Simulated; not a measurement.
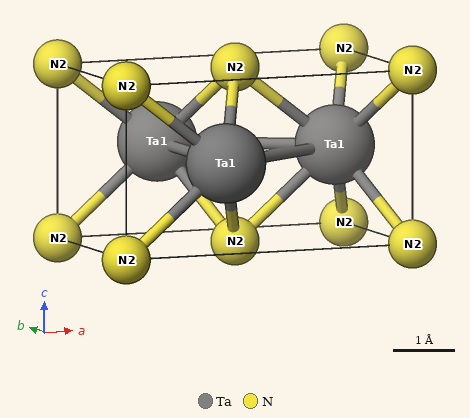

Fig. 1: The input geometry of run 1 (ball-and-stick view of the cell 2 times as large as that of the calculation, set on its symmetry axes, seen slightly off an axis; atoms are numbered from 1 in the order of the input). An atom can appear more than once, as a periodic image.

## Two runs on TaN

System: TaN (Cm, 2 atoms in the cell).
Method of run 1: DFT PBEsol, scalar-relativistic, plane waves, PAW, no spin polarisation.

The structure derives from an entry of the Crystallography Open Database. Text and figures count atoms from 1; the logs count them from 0 in places.

**Input file, run 1**
```yaml
crystal:
  lattice:
    - [2.9379988584, 0.0, 0.0]
    - [-1.4689994292, 2.5443816477, 0.0]
    - [0.0, 0.0, 2.883]
  atoms:
    - { symbol: Ta, position: [0.3483076872, 0.6966153744, 0.5224615308] }
    - { symbol: "N", position: [0.0, 0.0, 0.0] }
basis:
  ecutwfc: 420
kpoints:
  mp_grid: { grid: [18, 18, 16] }
hamiltonian:
  xc: pbesol
scf:
  occupations: { method: gaussian, width: 0.15 }
output:
  forces: true
  stress: true
  eigenvalues: true
```

Command:
```bash
dft run input.yaml --threads 1 --pin off --max-ram 2560MiB --backend cpu --events-out ev --progress --plain --runs-dir out
```

Hardware: 1 thread of Intel Xeon @ 2.50GHz (Skylake/Cascade Lake), 189 GiB of memory available, shared host.

**Output, shortened to warnings, some set-up lines, iterations and results (run 1)**
```
Basis set: ecut = 420 eV, 405 PW (Γ), exchange–correlation on 40×40×40 points (8 copies of the dense FFT grid, shifted against one another)
Symmetry: 2 space group operations
k-points: 1379 of 5184 (time reversal used)
Initial density: superposition of atomic densities (neutral atoms: chi_scale 0, normalization atom), corrected by the library's trained network
[...]
SCF iter   1: F=—  HF=-10187.586218 eV  |F-HF|=—  |Δ(HF+E_count)|=         —  Δρ=1.73e-2  dr2=6.06e-2  ethr=1.77e-3  ⟨swp⟩=5.2  Hψ=88159  notcnv=0
SCF iter   2: F=—  HF=-10187.579456 eV  |F-HF|=—  |Δ(HF+E_count)|=   6.76e-3  Δρ=1.04e-2  dr2=2.55e-2  ethr=3.37e-4  ⟨swp⟩=1.0  Hψ=28959  notcnv=0
SCF iter   3: F=—  HF=-10187.573913 eV  |F-HF|=—  |Δ(HF+E_count)|=   5.54e-3  Δρ=1.07e-3  dr2=1.50e-4  ethr=1.42e-4  ⟨swp⟩=2.1  Hψ=22487  notcnv=0
SCF iter   4: F=—  HF=-10187.573846 eV  |F-HF|=—  |Δ(HF+E_count)|=   6.75e-5  Δρ=2.20e-4  dr2=7.06e-6  ethr=8.32e-7  ⟨swp⟩=2.0  Hψ=28616  notcnv=0
SCF iter   5: F=—  HF=-10187.573843 eV  |F-HF|=—  |Δ(HF+E_count)|=   2.29e-6  Δρ=2.46e-5  dr2=1.06e-7  ethr=3.92e-8  ⟨swp⟩=2.5  Hψ=26621  notcnv=0
SCF iter   6: F=-10187.573843 eV  HF=-10187.573843 eV  |F-HF|=6.01e-9  |Δ(HF+E_count)|=   2.74e-8  Δρ=7.08e-6  dr2=8.82e-9  ethr=5.56e-10  ⟨swp⟩=6.0  Hψ=83480  notcnv=0
SCF 1 converged in 6 iterations: F = -10187.573843 eV  dr2 = 8.82e-9
SCF converged after 6 iterations
Free energy (F): -10187.573843 eV
Harris-Foulkes:  -10187.573843 eV  (|F-HF|=6.01e-9)
Internal energy: -10187.573048 eV  (E = F + TS)
E sigma→0 (E₀):  -10187.573446 eV
Entropy (-TS):   -0.000795 eV (-0.398 meV/atom)
Fermi energy:    20.066758 eV
--- Per-component energies (eV) ---
  E_band       = -54.444338
  E_kinetic    = 499.134032
  E_local      = -606.813072  (includes V_loc(G=0)·N_el)
  E_nonlocal   = 62.591225
  E_hartree    = 203.680233
  E_xc         = -277.957825
  E_vxc        = -281.736161  (∫ρ·V_xc dr)
  E_paw        = -8395.374622  (= ΣΔE_a)
  E_vpaw       = -134.980408  (= ΣTr[D̂ρ^β])
  E_aug_tail   = 0.000215  (compensation charges beyond the density's cutoff)
  E_ewald      = -1673.074979
  E_core_change = 0.241745  (= ΣΔE_core)
  E_smearing   = -0.000795  (= −TS)
  E_closure    = 0.000000  (closes the sum)
  Σ components = -10187.573843   (vs F -10187.573843, Δ=0.00e0)
--- Forces (eV/Å), atoms counted from 1 ---
  atom   1  Ta     0.00000000    -0.94946121    -0.91605118
  atom   2  N      0.00000000     0.94946717     0.91613273
  max |Σ_I F_I| component: 8.16e-5 eV/Å
--- Stress (GPa, compression-positive) ---
       -2.666068       0.000000       0.000000
        0.000000      -4.269965       1.633055
        0.000000       1.633054      -2.750715
  P = ⅓ Tr σ = -3.2289 GPa (-32.289 kbar)
```

Run 2 used a changed input.

**The two runs side by side**

| quantity | run 1 | run 2 |
| --- | --- | --- |
| outcome | converged | converged |
| free energy per atom (eV) | −5093.7869 | −5093.8178 |
| gap on the mesh (eV) | 0.00 | 0.00 |
| pressure (GPa) | −3.23 | −4.76 |
| largest force (eV/Å) | 1.319 | 0.331 |
| SCF iterations | 6 | 6 |
| irreducible k-points | 1379 | 1379 |
| plane waves at Γ | 405 | 405 |
| wall time (shared host) | 85 s | 72 s |

What was changed in the input?

The change (lines with − go, lines with + come):
```diff
-    - { symbol: Ta, position: [0.3483076872, 0.6966153744, 0.5224615308] }
+    - { symbol: Ta, position: [0.3370769218, 0.6741538436, 0.5056153827] }
```

With the same functional and potentials, run 2 lies 30.9 meV per atom lower. The pressure goes from −3.23 to −4.76 GPa. The largest force goes from 1.319 to 0.331 eV/Å. The number of SCF iterations is the same.

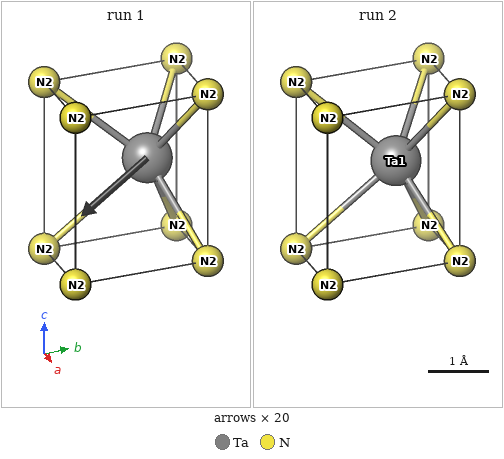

Fig. 2: The two input geometries at one scale (ball-and-stick view of the cell of the calculation, seen slightly off an axis). The black arrows on the first give the shifts of the atoms relative to the cell, magnified 20 times. Ta1 moves most: 0.075 Å. N stays in place. The cell stays as it was. Among the contacts that change: Ta1–N2 2.326 → 2.251 Å.

**Output, shortened to warnings, some set-up lines, iterations and results (run 2)**
```
Basis set: ecut = 420 eV, 405 PW (Γ), exchange–correlation on 40×40×40 points (8 copies of the dense FFT grid, shifted against one another)
Symmetry: 2 space group operations
k-points: 1379 of 5184 (time reversal used)
Initial density: superposition of atomic densities (neutral atoms: chi_scale 0, normalization atom), corrected by the library's trained network
[...]
SCF iter   1: F=—  HF=-10187.647796 eV  |F-HF|=—  |Δ(HF+E_count)|=         —  Δρ=1.71e-2  dr2=6.00e-2  ethr=1.77e-3  ⟨swp⟩=5.2  Hψ=87983  notcnv=0
SCF iter   2: F=—  HF=-10187.641196 eV  |F-HF|=—  |Δ(HF+E_count)|=   6.60e-3  Δρ=1.03e-2  dr2=2.54e-2  ethr=3.33e-4  ⟨swp⟩=1.0  Hψ=28959  notcnv=0
SCF iter   3: F=—  HF=-10187.635696 eV  |F-HF|=—  |Δ(HF+E_count)|=   5.50e-3  Δρ=1.07e-3  dr2=1.49e-4  ethr=1.41e-4  ⟨swp⟩=2.1  Hψ=22480  notcnv=0
SCF iter   4: F=—  HF=-10187.635628 eV  |F-HF|=—  |Δ(HF+E_count)|=   6.81e-5  Δρ=2.22e-4  dr2=6.73e-6  ethr=8.29e-7  ⟨swp⟩=2.0  Hψ=28629  notcnv=0
SCF iter   5: F=—  HF=-10187.635639 eV  |F-HF|=—  |Δ(HF+E_count)|=   1.19e-5  Δρ=1.87e-5  dr2=3.65e-8  ethr=3.74e-8  ⟨swp⟩=2.3  Hψ=25324  notcnv=0
SCF iter   6: F=-10187.635639 eV  HF=-10187.635639 eV  |F-HF|=7.26e-10  |Δ(HF+E_count)|=   1.25e-9  Δρ=4.01e-6  dr2=1.76e-9  ethr=2.03e-10  ⟨swp⟩=2.3  Hψ=67310  notcnv=0
SCF 1 converged in 6 iterations: F = -10187.635639 eV  dr2 = 1.76e-9
SCF converged after 6 iterations
Free energy (F): -10187.635639 eV
Harris-Foulkes:  -10187.635639 eV  (|F-HF|=7.26e-10)
Internal energy: -10187.634955 eV  (E = F + TS)
E sigma→0 (E₀):  -10187.635297 eV
Entropy (-TS):   -0.000685 eV (-0.342 meV/atom)
Fermi energy:    20.047804 eV
--- Per-component energies (eV) ---
  E_band       = -54.449742
  E_kinetic    = 498.879762
  E_local      = -604.877549  (includes V_loc(G=0)·N_el)
  E_nonlocal   = 62.489344
  E_hartree    = 202.828521
  E_xc         = -277.911372
  E_vxc        = -281.677463  (∫ρ·V_xc dr)
  E_paw        = -8395.322325  (= ΣΔE_a)
  E_vpaw       = -134.920710  (= ΣTr[D̂ρ^β])
  E_aug_tail   = 0.000193  (compensation charges beyond the density's cutoff)
  E_ewald      = -1673.963273
  E_core_change = 0.241745  (= ΣΔE_core)
  E_smearing   = -0.000685  (= −TS)
  E_closure    = 0.000000  (closes the sum)
  Σ components = -10187.635639   (vs F -10187.635639, Δ=0.00e0)
--- Forces (eV/Å), atoms counted from 1 ---
  atom   1  Ta     0.00000000    -0.24393435    -0.22385563
  atom   2  N      0.00000000     0.24393625     0.22388646
  max |Σ_I F_I| component: 3.08e-5 eV/Å
--- Stress (GPa, compression-positive) ---
       -4.503115       0.000000       0.000000
        0.000000      -4.911720       0.109885
        0.000000       0.109885      -4.871153
  P = ⅓ Tr σ = -4.7620 GPa (-47.620 kbar)
```

For both runs: Spin–orbit coupling is left out, which matters for Ta.
